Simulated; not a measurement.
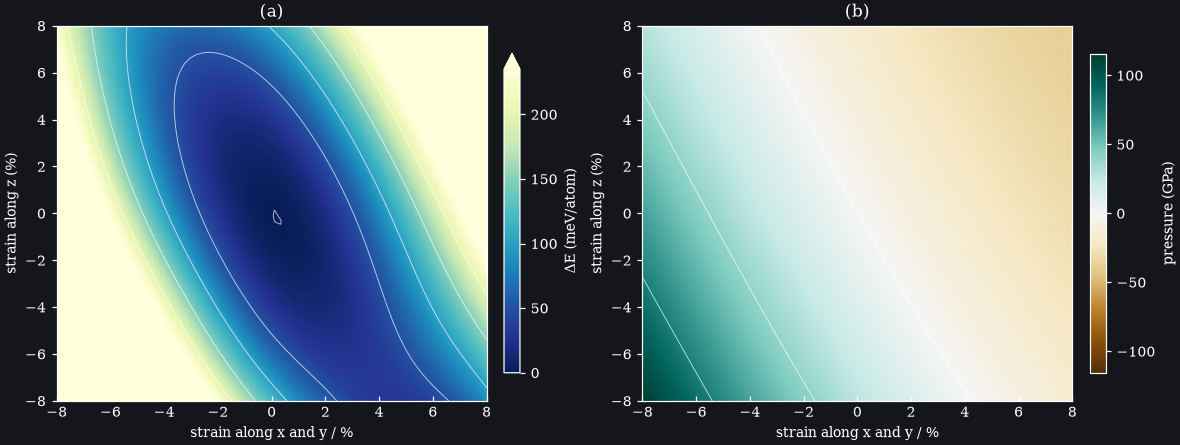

TaRu (P4/mmm, No. 123; 2 atoms in the cell). The cell is strained homogeneously, by one strain along x and y and another along z, with fractional coordinates fixed (x along [1 0 0], z along [0 0 1] of the conventional cell). Coordinates scanned: (1) strain along x and y; (2) strain along z. The grid has 5 × 5 points. Energies: meV/atom, counted from the lowest grid point. All numbers below come from DFT PBEsol, scalar-relativistic, plane waves, PAW. Settings: cutoff 420 eV, k-mesh 20×20×18 in the order of the run's cell vectors, gaussian smearing 0.15 eV, no spin polarisation.

Panel (a) is the energy; panel (b) is the computed pressure, in GPa.

Drawn: a smooth colour map with a few white contour lines, one colour for all values above the top of the scale. Between grid points the surface is interpolated.

**How does the pressure vary over the map, and what is it at the lowest grid point?**

It runs from −38 GPa at strain along x and y = 8 %, strain along z = 8 % to 116 GPa at strain along x and y = −8 %, strain along z = −8 %. At the lowest grid point, strain along x and y = 0 %, strain along z = 0 %, it is 0 GPa.
